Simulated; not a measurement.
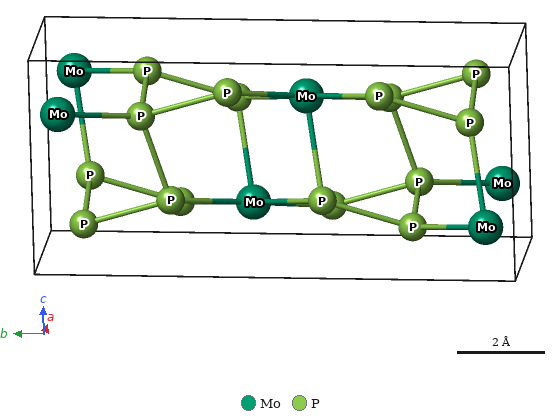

Normal modes of crystalline MoP4, at the zone centre. The picture is a ball-and-stick view of the conventional cell (2 times the calculation's cell), seen from a free direction. Lengths and directions refer to the drawn axes.

Method: DFT PBEsol, scalar-relativistic, plane waves, PAW. Settings: plane-wave cutoff 420 eV; k-point mesh 8 × 8 × 8; occupations fermi dirac; smearing width 0.15 eV; no spin polarisation.

The frequencies depend somewhat on the k-mesh and the smearing.

Which optical modes does it have, at what frequencies, and is it stable there?

Answer. The calculation's cell holds 10 atoms, so there are 27 optical modes, in 27 levels. The optical modes span 8B_g + 7A_g + 6B_u + 6A_u. No level is unstable.

```
level  symmetry  frequency (cm⁻¹)         activity
    1       B_g               147     Raman-active
    2       A_g               158     Raman-active
    3       B_u               183  infrared-active
    4       B_g               203     Raman-active
    5       A_u               226  infrared-active
    6       B_u               233  infrared-active
    7       B_g               242     Raman-active
    8       A_g               279     Raman-active
    9       B_u               288  infrared-active
   10       A_u               302  infrared-active
   11       B_g               307     Raman-active
   12       B_g               311     Raman-active
   13       B_u               321  infrared-active
   14       A_g               325     Raman-active
   15       B_g               331     Raman-active
   16       B_u               348  infrared-active
   17       A_u               371  infrared-active
   18       A_g               424     Raman-active
   19       A_u               425  infrared-active
   20       B_g               431     Raman-active
   21       B_u               438  infrared-active
   22       A_g               440     Raman-active
   23       A_u               447  infrared-active
   24       B_g               454     Raman-active
   25       A_g               485     Raman-active
   26       A_u               496  infrared-active
   27       A_g               530     Raman-active
```

In this calculation the crystal has no gap, so free carriers would screen its infrared response.

The modes drawn as arrows, 6 of the levels:

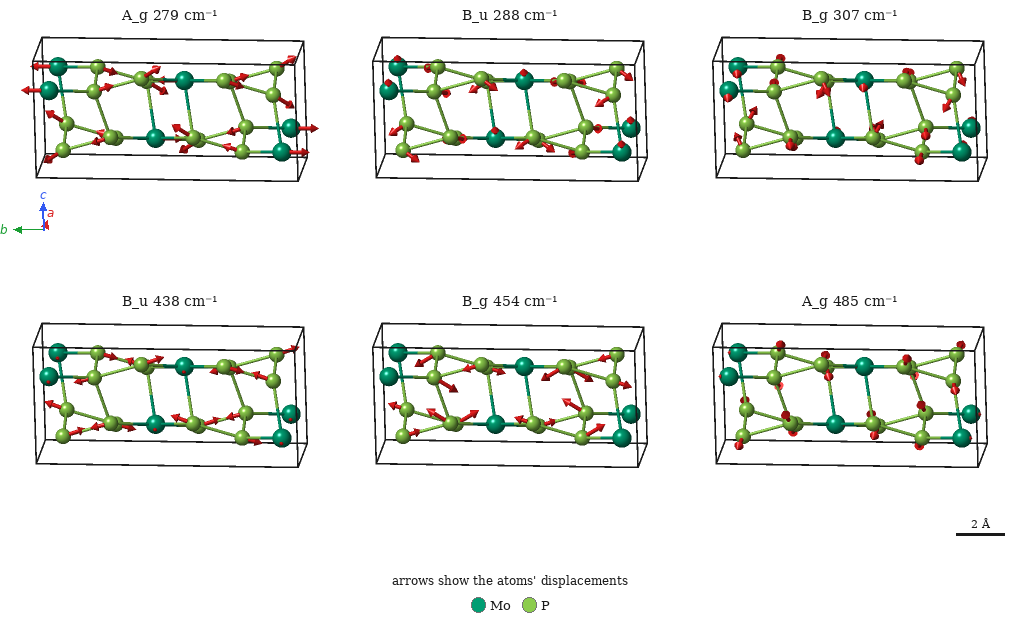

Time and hardware: the PBEsol phonon run behind this needed 18 min (wall time) on 4 threads of Intel Xeon at 2.5 GHz (Skylake/Cascade Lake), with a peak memory of 5.7 GiB. The command was `dft run input.yaml --threads 4 --pin off --max-ram 12288MiB --backend cpu --events-out ev --progress --plain --runs-dir out`. The host was shared, so the time is rough. The program was a development build.
